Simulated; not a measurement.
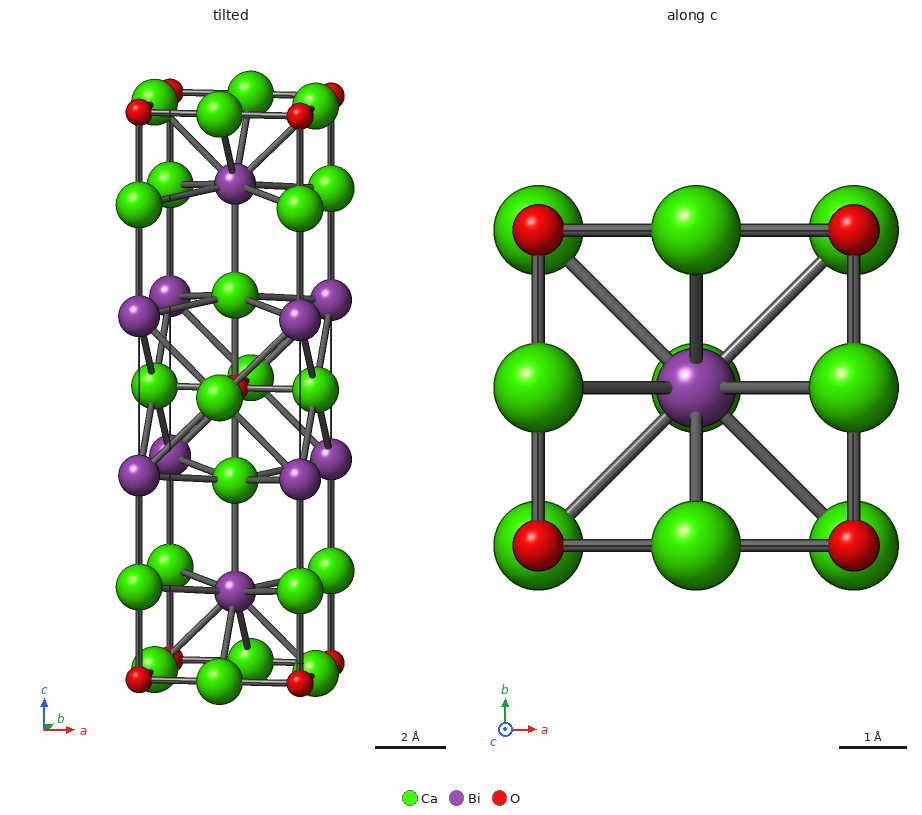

An orthographic ball-and-stick view of the structure, slightly off an axis and along the c axis. One conventional unit cell is outlined, and atoms on its boundary appear in each equivalent place.

Ca4Bi2O, space group I4/mmm (No. 139), a = 4.735 Å, b = 4.735 Å, c = 16.517 Å, α = 90.00°, β = 90.00°, γ = 90.00°. The model was built from a structure listed in the Materials Project. Earlier steps of the study, as a rule a relaxation of our own, may have changed the cell and positions, so they can lie some per cent off the listed ones. It went into a calculation with the program.

This one geometry was computed with an electronic-structure code (DFT, plane waves, PAW) at five levels of theory: PBE with spin-orbit coupling, PBE0, PBE, HSE06 and r2SCAN. It was relaxed beforehand with r2SCAN.

> How does the band gap change with the level of theory?

PBE with spin-orbit coupling: a gap of 0.30 eV, indirect; PBE: a gap of 0.81 eV, indirect; r2SCAN: a gap of 1.19 eV, indirect; HSE06: a gap of 1.46 eV, indirect; PBE0: a gap of 2.08 eV, indirect.

> Collect the results in a table.

| level | cutoff (eV) | k-mesh of the run's cell | gap (eV) | pressure (GPa) |
| --- | --- | --- | --- | --- |
| PBE with spin-orbit coupling | 420 | 8×8×8 | 0.30 | 0.8 |
| PBE0 | 420 | 4×4×4 | 2.08 | 0.2 |
| PBE | 420 | 8×8×8 | 0.81 | 0.9 |
| HSE06 | 420 | 4×4×4 | 1.46 | 0.2 |
| r2SCAN | 500 | 8×8×8 | 1.19 | 0.0 |

Gaps are taken on the k-mesh, the band path or extra points of each run.

Cost: 5 timed runs behind this (inputs of 7 atoms) needed 14 s to 3.1 min of wall time each (median 1.7 min), on 4 threads of Arm Neoverse V1. Of these: PBE band structure, 14 s; r2SCAN single point, 20 s; HSE06 single point, 3.1 min; PBE0 single point, 3.1 min. Each time covers all that its run computed. The hosts were shared with other jobs. The program was a development build.
